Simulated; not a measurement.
**LaYCr4Si4C2: density, localisation and related maps**

```cif
data_structure
_symmetry_space_group_name_H-M 'P 1'
_symmetry_Int_Tables_number 1
_cell_length_a 7.6732
_cell_length_b 7.6734
_cell_length_c 7.6734
_cell_angle_alpha 93.256
_cell_angle_beta 118.102
_cell_angle_gamma 118.175
_cell_volume 327.89
loop_
_atom_site_label
_atom_site_type_symbol
_atom_site_fract_x
_atom_site_fract_y
_atom_site_fract_z
_atom_site_occupancy
C1 C 0.99945 0.25353 0.25444 1
C2 C 0.99945 0.74500 0.74591 1
C3 C 0.49944 0.75352 0.25443 1
C4 C 0.49945 0.24501 0.74592 1
Cr1 Cr 0.74947 0.49574 0.74663 1
Cr2 Cr 0.74947 0.00283 0.25372 1
Cr3 Cr 0.24942 0.99569 0.74663 1
Cr4 Cr 0.24943 0.50279 0.25372 1
Cr5 Cr 0.74942 0.74927 0.50015 1
Cr6 Cr 0.74942 0.24926 0.00015 1
Cr7 Cr 0.24947 0.24926 0.50019 1
Cr8 Cr 0.24947 0.74927 0.00020 1
La1 La 0.49944 0.49927 0.00017 1
Y1 Y 0.49945 0.99928 0.50017 1
La2 La 0.99945 0.99927 0.00017 1
Y2 Y 0.99946 0.49927 0.50018 1
Si1 Si 0.49810 0.63292 0.63248 1
Si2 Si 0.50080 0.13292 0.13518 1
Si3 Si 0.99810 0.13292 0.63248 1
Si4 Si 0.00080 0.63292 0.13518 1
Si5 Si 0.50079 0.36561 0.36787 1
Si6 Si 0.49810 0.86561 0.86517 1
Si7 Si 0.00080 0.86561 0.36787 1
Si8 Si 0.99809 0.36561 0.86516 1
```

Computed without spin polarisation.

Theory: DFT PBEsol, scalar-relativistic, plane waves, PAW.

In a PAW calculation such maps are meaningful between the atoms, not at the nuclei.

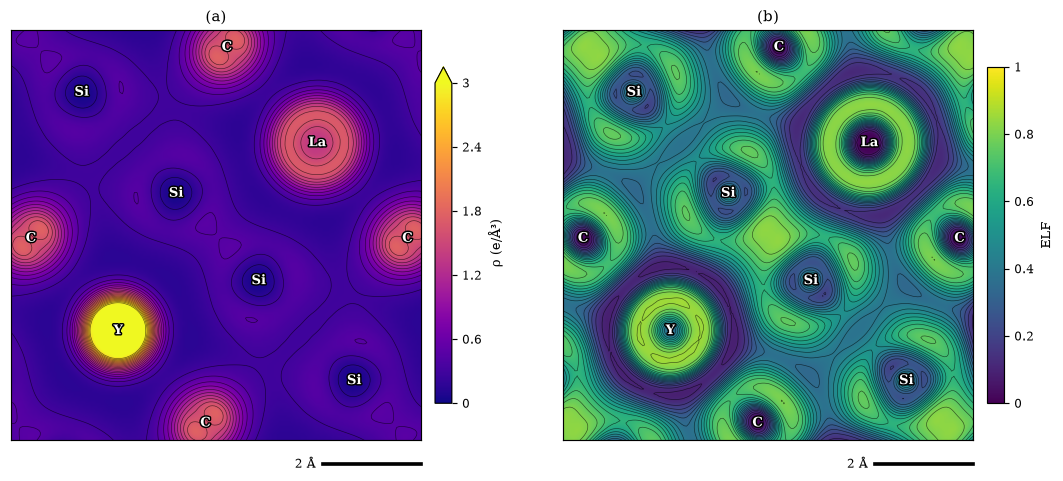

Figure 1. (a) valence charge density (pseudo); (b) ELF on the (011̄) plane of the calculation cell.

> Interpret the plot.

- The section cuts through C, La, Y and Si sites.
- Si–Si (2.45 Å): ρ at the midpoint is about 0.45 e/Å³; the ELF peaks at about 0.85 between the atoms.
- Y–C (2.59 Å): ρ is about 0.24 e/Å³ halfway; the ELF peaks at about 0.70 in the valence shell of C, 0.7 Å from its nucleus, and drops to about 0.10 between the two atoms; no shared electron pair shows on this line.
- La–C (2.68 Å): ρ at the midpoint is about 0.29 e/Å³; the ELF peaks at about 0.70 in the valence shell of C, 0.7 Å from its nucleus, and drops to about 0.15 between the two atoms; no shared electron pair shows on this line.
- Y–Si (3.04 Å): ρ is about 0.17 e/Å³ halfway; the ELF peaks at about 0.65 in the valence shell of Si, 1.0 Å from its nucleus, and drops to about 0.10 between the two atoms.
- La–Si (3.05 Å): ρ is about 0.2 e/Å³ halfway; the ELF peaks at about 0.65 in the valence shell of Si, 0.9 Å from its nucleus, and drops to about 0.15 between the two atoms.
- Between the atoms the lowest density in this plane is 0.15 e/Å³.
- The features right at La and Y lie inside the PAW spheres, where the map follows smoothed inner orbitals and isn't to be read closely.

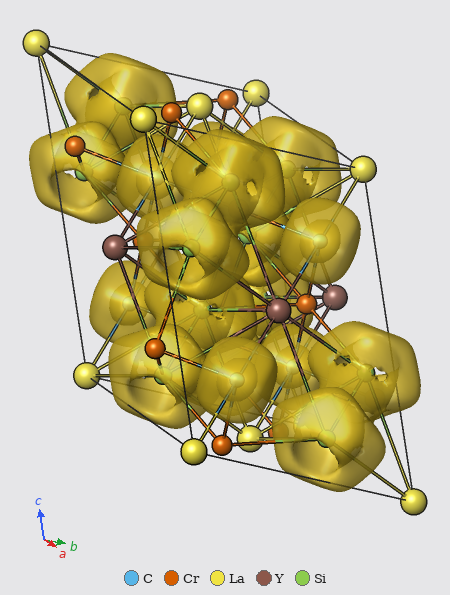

Figure 2. Isosurface of the ELF at 0.65 (yellow), seen slightly off an axis. Only the valence region is drawn (cores and ρ < 0.01 e/Å³ removed). Sticks mark near contacts.

> Where are the electrons localised?

The ELF exceeds this value in four regions between bonded Si–Si atoms and four regions wrapped around C (the valence shell of each), counted in one cell of 24 atoms. Any copies at cell faces, edges or corners count once. Along the contacts the grid gives the following. Cr–C (1.97 Å): the ELF peaks at about 0.80 in the valence shell of C, 0.6 Å from its nucleus, and is about 0.30 at the midpoint. Cr–Si (2.39 Å): the ELF peaks at about 0.70 in the valence shell of Si, 0.9 Å from its nucleus, and is about 0.45 at the midpoint.

> Metal or insulator at this level of theory?

It has no gap at the Fermi level in this calculation.

Time and hardware: the PBEsol cell relaxation behind this (24 atoms in its input) needed 2.8 min of wall time on 8 threads of Arm Neoverse V2, with a peak memory of 2.7 GiB. Command: `dft run input.yaml --threads 8 --pin off --max-ram 14336MiB --backend cpu --events-out ev --progress --plain --runs-dir out`. The host was shared, and the program was a development build.
